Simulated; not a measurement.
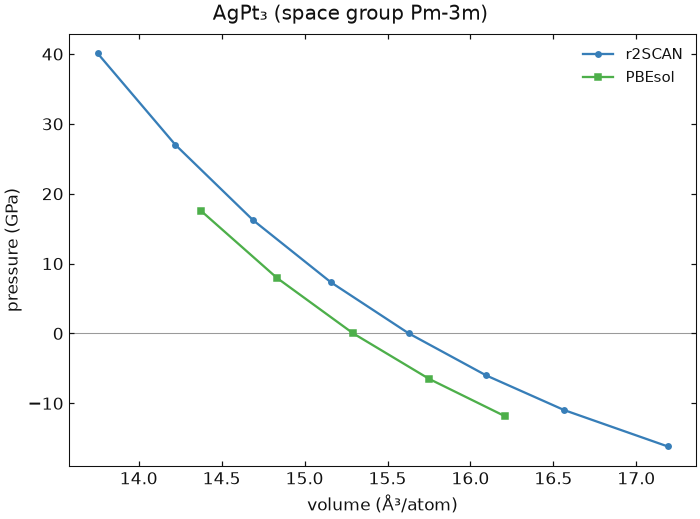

The picture above shows the pressure against volume, with one curve for each functional, for AgPt₃ (space group Pm-3m).

How it was computed, with an electronic-structure code: third-order Birch-Murnaghan fit to density functional energies at scaled volumes of the given relaxed cell, shape and atoms relaxed at each volume (as far as symmetry leaves them free); energies count from the fitted minimum; plane waves with PAW datasets, Γ-centred k mesh. All runs: no spin polarisation.

- k mesh: 10×10×10
- occupations: Gaussian
- smearing width: 0.1 eV

Settings that differ: r2SCAN: wave cutoff 500 eV; PBEsol: wave cutoff 420 eV.

> Order the curves by fitted equilibrium volume, smallest first.

PBEsol 15.29, r2SCAN 15.62 Å³/atom.

> Order the curves by fitted bulk modulus, smallest first.

r2SCAN 221, PBEsol 239 GPa.

> For r2SCAN: what does the pressure do across the range?

It falls from 40.10 GPa at volume 13.752 Å³/atom to −16.19 GPa at 17.190 Å³/atom, and changes sign near 15.63 Å³/atom.

Cost: 13 of the runs behind this (inputs of 4 atoms) took 6.8 to 82 s of wall time each (median 19 s), on one thread of Arm Neoverse V1 or Arm Neoverse V2. The hosts were shared, so the times are rough. The program was a development build.
